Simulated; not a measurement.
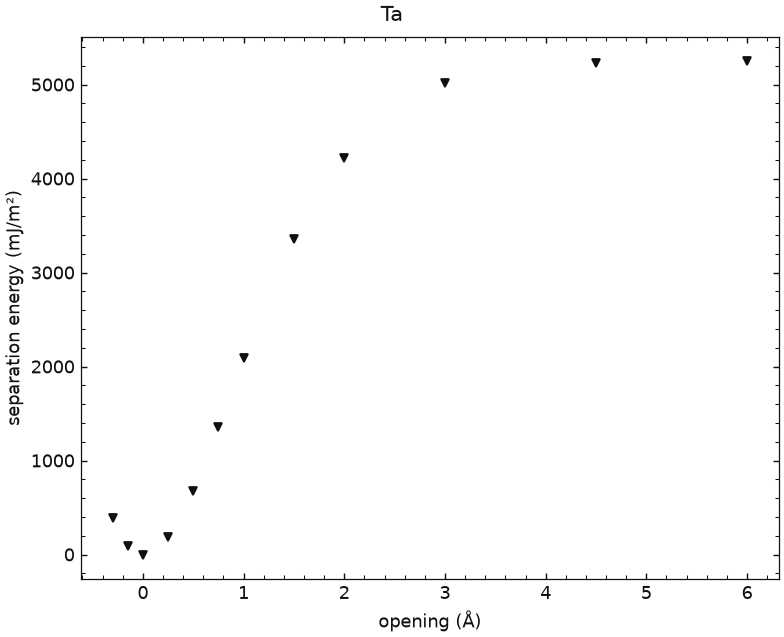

Plotted: separation energy against opening for Ta, space group Fm-3m (No. 225).

The given structure:
```yaml
crystal:
  lattice:
    - [-2.08780, -2.08780, 0.00000]
    - [2.08780, -2.08780, 0.00000]
    - [0.00000, 0.00000, 12.52677]
  atoms:
    - { symbol: Ta, position: [0.00000, 0.00000, 0.91665] }
    - { symbol: Ta, position: [0.50000, 0.50000, 0.08332] }
    - { symbol: Ta, position: [0.00000, 0.00000, 0.24998] }
    - { symbol: Ta, position: [0.50000, 0.50000, 0.41665] }
    - { symbol: Ta, position: [0.00000, 0.00000, 0.58332] }
    - { symbol: Ta, position: [0.50000, 0.50000, 0.74998] }
```

Computed with an electronic-structure code: rigid opening of a crystal across a plane by lengthening cell vector c along the normal, one cut a cell, unrelaxed, by plane-wave density functional theory with PAW datasets, free energies less that of the undisturbed cell; scalar-relativistic. Level: PBEsol, no spin polarisation.

- wave cutoff: 420 eV
- k mesh: 20×20×5
- occupations: Gaussian
- smearing width: 0.15 eV
- k shift: (0, 0, 0) (mesh steps)
- start: relaxed
- height of the cut: 0 (fraction of cell vector c)

> What work of separation does the curve reach?

The energy levels off at about 5250 mJ/m², the work of separating the two rigid halves, or 2620 mJ/m² for each new face on average.

> Is the starting structure at a minimum along this coordinate?

Yes: the energy rises on both sides of the starting structure, which is therefore a minimum along this path.

> What does the calculation give for the greatest sampled traction?

29.2 GPa.

> What does the calculation give for the opening at greatest traction?

0.75 Å.

Time and hardware: 12 of the runs behind this (PBEsol single point; inputs of 6 atoms) took 6.2 to 12 s of wall time each (median 8.2 s), on 2 threads of AMD EPYC 9R45 (Zen 5). Launch command: `dft run input.yaml --threads 2 --pin off --max-ram 5120MiB --backend cpu --events-out ev --progress --plain --runs-dir out`. The hosts were shared, so the times are rough. The program was a development build.
